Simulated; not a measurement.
## What a change does: geometry relaxation on La₂NiO₄

System: La₂NiO₄ (I4/mmm, 7 atoms in the cell).
Method of run 1: DFT BLYP+U, scalar-relativistic, plane waves, PAW, Ueff = 6.2 eV on Ni d, spin-polarised.

The structure derives from an entry of the Crystallography Open Database. Text and figures count atoms from 1; the logs count them from 0 in places.

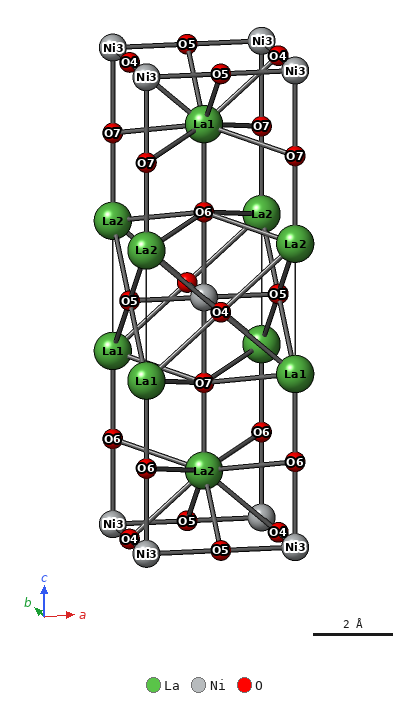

The starting structure (ball-and-stick view of the cell 2 times as large as that of the calculation, set on its symmetry axes, seen slightly off an axis; atoms are numbered from 1 in the order of the input). An atom can appear more than once, as a periodic image.

### Input file, run 1
```yaml
crystal:
  lattice:
    - [-1.9545482942, 1.9545482942, 6.234570689]
    - [1.9545482942, -1.9545482942, 6.234570689]
    - [1.9545482942, 1.9545482942, -6.234570689]
  atoms:
    - { symbol: La, position: [0.3634188471, 0.3634188471, 0.0] }
    - { symbol: La, position: [0.6365811529, 0.6365811529, 0.0] }
    - { symbol: Ni, position: [0.0, 0.0, 0.0], spin: 1.84 }
    - { symbol: O, position: [0.5, 0.0, 0.5] }
    - { symbol: O, position: [0.0, 0.5, 0.5] }
    - { symbol: O, position: [0.1791196683, 0.1791196683, 0.0] }
    - { symbol: O, position: [0.8208803317, 0.8208803317, 0.0] }
basis:
  ecutwfc: 420
  ecutrho_ratio: 4
kpoints:
  mp_grid: { grid: [8, 8, 8] }
hamiltonian:
  xc: blyp
  hubbard: { sites: [{ species: Ni, l: d, u_eff: 6.2 }] }
scf:
  occupations: { method: gaussian, width: 0.05 }
  lower_state_search: "off"
output:
  forces: true
  stress: true
  eigenvalues: true
  populations: true
magnetization:
  spin_polarized: true
relax:
  f_tol: 0.02
  max_steps: 40
  cell: { stress_tol: 0.2, fix: [volume] }
checkpoint:
  read: start.run
  write: ck
  compress: false
  write_wavefunctions: false
  write_every: 100000
```

Command:
```bash
dft run input.yaml --threads 8 --pin off --max-ram 12288MiB --backend cpu --events-out ev --progress --plain --runs-dir out
```

Hardware: 8 threads of Arm Neoverse V2, 24 GiB of memory available, shared host.

### Output, shortened to warnings, some set-up lines, iterations and results (run 1)
```
Warning: checkpoint.read: spin seed differs: saved 221162976786…, current 3350cc146084…; the loaded state replaces the seed-built initial guess (but the starting_ns of a DFT+U solve that opens without the state's occupation matrices), so the run may converge into the producing seed's basin, or, where the symmetry group that follows from this deck's starting moments and starting_ns does not hold …
Warning: checkpoint.read: hamiltonian.xc differs: saved pbe, current blyp; the SCF iterates under this deck's functional from the saved state
Basis set: ecut = 420 eV, 1897 PW (Γ), FFT grids on a1+a3, a2+a3, a3, exchange–correlation on 54×54×96 points (8 copies of the dense FFT grid, shifted against one another)
Symmetry: 16 space group operations
k-points: 59 of 512
Initial density: read from a saved state, or passed on in memory by an earlier SCF of this step, an earlier step, the calling program or the single point that the run made first
[...]
SCF iter   1: F=—  HF=-20671.121242 eV  |F-HF|=—  |Δ(HF+E_count)|=         —  Δρ=1.11e-2 (↑1.11e-2 ↓1.10e-2)  dr2=3.75e-1  dr2_m=1.05e-4  M=2.000 μB ∫|m|=2.039 μB  β_m=0.30  …
SCF iter   2: F=—  HF=-20671.039120 eV  |F-HF|=—  |Δ(HF+E_count)|=   8.21e-2  Δρ=3.39e-3 (↑3.39e-3 ↓3.22e-3)  dr2=3.53e-2  dr2_m=8.56e-5  M=2.000 μB ∫|m|=2.037 μB  β_m=0.36  …
SCF iter   3: F=—  HF=-20671.031046 eV  |F-HF|=—  |Δ(HF+E_count)|=   8.07e-3  Δρ=1.02e-3 (↑9.54e-4 ↓1.02e-3)  dr2=3.33e-3  dr2_m=6.54e-5  M=2.000 μB ∫|m|=2.038 μB  β_m=0.54  …
SCF iter   4: F=—  HF=-20671.030796 eV  |F-HF|=—  |Δ(HF+E_count)|=   2.50e-4  Δρ=4.82e-4 (↑3.85e-4 ↓4.82e-4)  dr2=6.64e-4  dr2_m=9.17e-6  M=2.000 μB ∫|m|=2.038 μB  β_m=0.54  …
SCF iter   5: F=—  HF=-20671.030793 eV  |F-HF|=—  |Δ(HF+E_count)|=   3.17e-6  Δρ=1.78e-4 (↑1.44e-4 ↓1.78e-4)  dr2=5.64e-5  dr2_m=8.96e-7  M=2.000 μB ∫|m|=2.038 μB  β_m=0.72  …
[... 42 lines ...]
SCF iter   3: F=—  HF=-20671.032038 eV  |F-HF|=—  |Δ(HF+E_count)|=   2.01e-7  Δρ=3.29e-6 (↑3.29e-6 ↓3.27e-6)  dr2=1.33e-8  dr2_m=7.27e-11  M=2.000 μB ∫|m|=2.038 μB  β_m=0.55  …
SCF iter   4: F=—  HF=-20671.032038 eV  |F-HF|=—  |Δ(HF+E_count)|=   1.72e-8  Δρ=7.16e-7 (↑4.44e-7 ↓7.16e-7)  dr2=1.45e-9  dr2_m=4.02e-11  M=2.000 μB ∫|m|=2.038 μB  β_m=0.64  …
SCF iter   5: F=-20671.032038 eV  HF=-20671.032038 eV  |F-HF|=8.73e-11  |Δ(HF+E_count)|=  1.24e-10  Δρ=3.55e-7 (↑3.55e-7 ↓3.28e-7)  dr2=4.58e-10  dr2_m=4.41e-12  M=2.000 μB …
SCF 6 converged in 5 iterations: F = -20671.032038 eV  dr2 = 4.58e-10
relax step   6: F+E_penalty+E_count = -20671.03203829 eV  Δ(F+E_penalty+E_count) = +1.267e-4 eV  max|allowed force component| = 1.472e-2 eV/Å  Δτ_max = 0.0000 Å  P = +8.981 …
basis re-selected at this cell: Δ(F+E_penalty+E_count) = +1.267e-4 eV, ΔP = +0.001 GPa vs the last step (what re-selecting the basis moved, of the pressure what is left beyond the Pulay correction that the steps carried, after the strain that the cell walked since its last selection, with what the …
SCF converged after 5 iterations
Magnetization: 2.0000 μB (33.0000 up, 31.0000 down)
Absolute magnetization: 2.0378 μB (∫|ρ↑−ρ↓|, with the PAW one-centre terms)
Spin contamination: 0.0027 ħ² per cell (⟨S²⟩ above its minimum at these occupations)
Per-site moments (μB) at R_I (Å): [(0.0029915677593436813, 0.9511506432228445), (0.0029915677593437915, 0.9511506432228456), (1.6623239215375438, 0.8048368543202314), (0.07444262481848798, 0.8048368543202314), (0.07444262481848755, 0.8048368543202314), (0.044882727491135664, 0.9229818212647358), …
Free energy (F): -20671.032038 eV
Harris-Foulkes:  -20671.032038 eV  (|F-HF|=8.73e-11)
Internal energy: -20671.032038 eV  (E = F + TS)
E sigma→0 (E₀):  -20671.032038 eV
Fermi energy:    14.116107 eV
--- Per-component energies (eV) ---
  E_band       = -321.807489
  E_kinetic    = 1365.674271
  E_local      = -7234.761589  (includes V_loc(G=0)·N_el)
  E_nonlocal   = 1024.336527
  E_hartree    = 3056.514404
  E_xc         = -651.215954
  E_vxc        = -770.724149  (∫ρ·V_xc dr)
  E_hubbard    = 0.957255  (on-site DFT+U / exact-exchange correction)
  E_vhub       = -23.665730  (the Hubbard potential's part of the band-sum identity)
  E_paw        = -13162.365603  (= ΣΔE_a)
  E_vpaw       = -795.706821  (= ΣTr[D̂ρ^β])
  E_aug_tail   = 0.010364  (compensation charges beyond the density's cutoff)
  E_ewald      = -5070.372269
  E_core_change = 0.190554  (= ΣΔE_core)
  E_smearing   = -0.000000  (= −TS)
  E_closure    = 0.000000  (closes the sum)
  Σ components = -20671.032038   (vs F -20671.032038, Δ=0.00e0)
--- Forces (eV/Å), atoms counted from 1 ---
  atom   1  La     0.00000000    -0.00000000    -0.01102405
  atom   2  La    -0.00000000    -0.00000000     0.01102405
  atom   3  Ni     0.00000000    -0.00000000     0.00000000
  atom   4  O      0.00000000    -0.00000000    -0.00000000
  atom   5  O      0.00000000    -0.00000000    -0.00000000
  atom   6  O      0.00000000     0.00000000     0.01471509
[...]
```

For run 2 the input was changed thus:
```diff
-  xc: blyp
+  xc: { exchange: rpw86, correlation: pbe }
+  dispersion: rvv10
```

How does run 2 compare with run 1?

The total energies belong to different models, so their difference says nothing on which is more stable or more accurate. The gap on the mesh goes from 0.41 to 0.16 eV. The pressure goes from 8.98 to 5.32 GPa.

### Output, shortened to warnings, some set-up lines, iterations and results (run 2)
```
Warning: checkpoint.read: spin seed differs: saved 221162976786…, current 3350cc146084…; the loaded state replaces the seed-built initial guess (but the starting_ns of a DFT+U solve that opens without the state's occupation matrices), so the run may converge into the producing seed's basin, or, where the symmetry group that follows from this deck's starting moments and starting_ns does not hold …
Warning: checkpoint.read: hamiltonian.xc differs: saved pbe, current {"exchange":"rpw86","correlation":"pbe","exx":null}; the SCF iterates under this deck's functional from the saved state
Warning: checkpoint.read: nonlocal correlation: the saved state records none, this deck's functional has rvv10 on all electrons (hamiltonian.pseudopotentials.all_electron_dispersion); the SCF iterates under this deck's functional from the saved state
Basis set: ecut = 420 eV, 1897 PW (Γ), FFT grids on a1+a3, a2+a3, a3, exchange–correlation on 54×54×96 points (8 copies of the dense FFT grid, shifted against one another)
Symmetry: 16 space group operations
k-points: 59 of 512
Initial density: read from a saved state, or passed on in memory by an earlier SCF of this step, an earlier step, the calling program or the single point that the run made first
[...]
SCF iter   1: F=—  HF=-20765.002639 eV  |F-HF|=—  |Δ(HF+E_count)|=         —  Δρ=8.32e-3 (↑7.61e-3 ↓8.32e-3)  dr2=1.80e-1  dr2_m=6.05e-4  M=2.000 μB ∫|m|=2.035 μB  β_m=0.30  …
SCF iter   2: F=—  HF=-20764.972178 eV  |F-HF|=—  |Δ(HF+E_count)|=   3.05e-2  Δρ=2.36e-3 (↑2.11e-3 ↓2.36e-3)  dr2=1.33e-2  dr2_m=2.00e-4  M=2.000 μB ∫|m|=2.033 μB  β_m=0.34  …
SCF iter   3: F=—  HF=-20764.975478 eV  |F-HF|=—  |Δ(HF+E_count)|=   3.30e-3  Δρ=8.60e-4 (↑7.05e-4 ↓8.60e-4)  dr2=1.67e-3  dr2_m=8.59e-5  M=2.000 μB ∫|m|=2.032 μB  β_m=0.51  …
SCF iter   4: F=—  HF=-20764.978146 eV  |F-HF|=—  |Δ(HF+E_count)|=   2.67e-3  Δρ=3.58e-4 (↑2.72e-4 ↓3.58e-4)  dr2=4.03e-4  dr2_m=8.50e-6  M=2.000 μB ∫|m|=2.031 μB  β_m=0.57  …
SCF iter   5: F=—  HF=-20764.978282 eV  |F-HF|=—  |Δ(HF+E_count)|=   1.36e-4  Δρ=9.85e-5 (↑8.18e-5 ↓9.85e-5)  dr2=4.00e-5  dr2_m=7.47e-7  M=2.000 μB ∫|m|=2.031 μB  β_m=0.78  …
[... 43 lines ...]
SCF iter   4: F=—  HF=-20764.982638 eV  |F-HF|=—  |Δ(HF+E_count)|=   2.75e-7  Δρ=1.14e-6 (↑7.86e-7 ↓1.14e-6)  dr2=4.73e-9  dr2_m=2.42e-10  M=2.000 μB ∫|m|=2.031 μB  β_m=0.73  …
SCF iter   5: F=—  HF=-20764.982638 eV  |F-HF|=—  |Δ(HF+E_count)|=  5.89e-10  Δρ=8.17e-7 (↑8.17e-7 ↓7.03e-7)  dr2=1.47e-9  dr2_m=2.73e-11  M=2.000 μB ∫|m|=2.031 μB  β_m=0.69  …
SCF iter   6: F=-20764.982638 eV  HF=-20764.982638 eV  |F-HF|=0.00e0  |Δ(HF+E_count)|=  2.66e-10  Δρ=1.52e-7 (↑1.52e-7 ↓1.42e-7)  dr2=4.57e-11  dr2_m=4.60e-12  M=2.000 μB …
SCF 6 converged in 6 iterations: F = -20764.982638 eV  dr2 = 4.57e-11
relax step   6: F+E_penalty+E_count = -20764.98263765 eV  Δ(F+E_penalty+E_count) = +3.007e-5 eV  max|allowed force component| = 5.978e-3 eV/Å  Δτ_max = 0.0000 Å  P = +5.322 …
basis re-selected at this cell: Δ(F+E_penalty+E_count) = +3.007e-5 eV, ΔP = +0.001 GPa vs the last step (what re-selecting the basis moved, of the pressure what is left beyond the Pulay correction that the steps carried, after the strain that the cell walked since its last selection, with what the …
SCF converged after 6 iterations
Magnetization: 1.9999 μB (33.0000 up, 31.0000 down)
Absolute magnetization: 2.0299 μB (∫|ρ↑−ρ↓|, with the PAW one-centre terms)
Spin contamination: 0.0027 ħ² per cell (⟨S²⟩ above its minimum at these occupations)
Per-site moments (μB) at R_I (Å): [(0.003446933252679103, 0.9566934787094952), (0.0034469332526792626, 0.9566934787094963), (1.6659771615583445, 0.8041177355881067), (0.06908599268834822, 0.8041177355881067), (0.06908599268834771, 0.8041177355881067), (0.04243388095464532, 0.9213968560341409), …
Free energy (F): -20764.982638 eV
Harris-Foulkes:  -20764.982638 eV  (|F-HF|=0.00e0)
Internal energy: -20764.982622 eV  (E = F + TS)
E sigma→0 (E₀):  -20764.982630 eV
Entropy (-TS):   -0.000016 eV (-0.002 meV/atom)
Fermi energy:    13.706048 eV
--- Per-component energies (eV) ---
  E_band       = -342.500004
  E_kinetic    = 1362.522561
  E_local      = -7229.883578  (includes V_loc(G=0)·N_el)
  E_nonlocal   = 1015.934567
  E_hartree    = 3053.793056
  E_xc         = -651.595563
  E_vxc        = -784.042594  (∫ρ·V_xc dr)
  E_hubbard    = 0.950124  (on-site DFT+U / exact-exchange correction)
  E_vhub       = -23.643345  (the Hubbard potential's part of the band-sum identity)
  E_paw        = -13253.267408  (= ΣΔE_a)
  E_vpaw       = -790.986921  (= ΣTr[D̂ρ^β])
  E_aug_tail   = 0.012840  (compensation charges beyond the density's cutoff)
  E_ewald      = -5063.201049
  E_core_change = -0.248173  (= ΣΔE_core)
  E_smearing   = -0.000016  (= −TS)
  E_closure    = 0.000000  (closes the sum)
  Σ components = -20764.982638   (vs F -20764.982638, Δ=0.00e0)
--- Forces (eV/Å), atoms counted from 1 ---
  atom   1  La     0.00000000     0.00000000    -0.00254062
  atom   2  La    -0.00000000     0.00000000     0.00254062
  atom   3  Ni     0.00000000     0.00000000    -0.00000000
  atom   4  O      0.00000000     0.00000000     0.00000000
  atom   5  O      0.00000000     0.00000000     0.00000000
[...]
```

### The two runs side by side

```tsv
quantity	run 1	run 2
outcome	converged	converged
free energy per atom (eV)	−2953.0046	−2966.4261
gap on the mesh (eV)	0.41	0.16
net moment of the cell (μB)	2.00	2.00
absolute moment of the cell (μB)	2.04	2.03
pressure (GPa)	8.98	5.32
largest force (eV/Å)	0.015	0.006
irreducible k-points	59	59
wall time (shared host)	26 s	27 s
```

For run 1: The cell is under a pressure of 9.0 GPa at this level, so it is not at its volume of zero pressure. For run 2: The cell is under a pressure of 5.3 GPa at this level, so it is not at its volume of zero pressure.
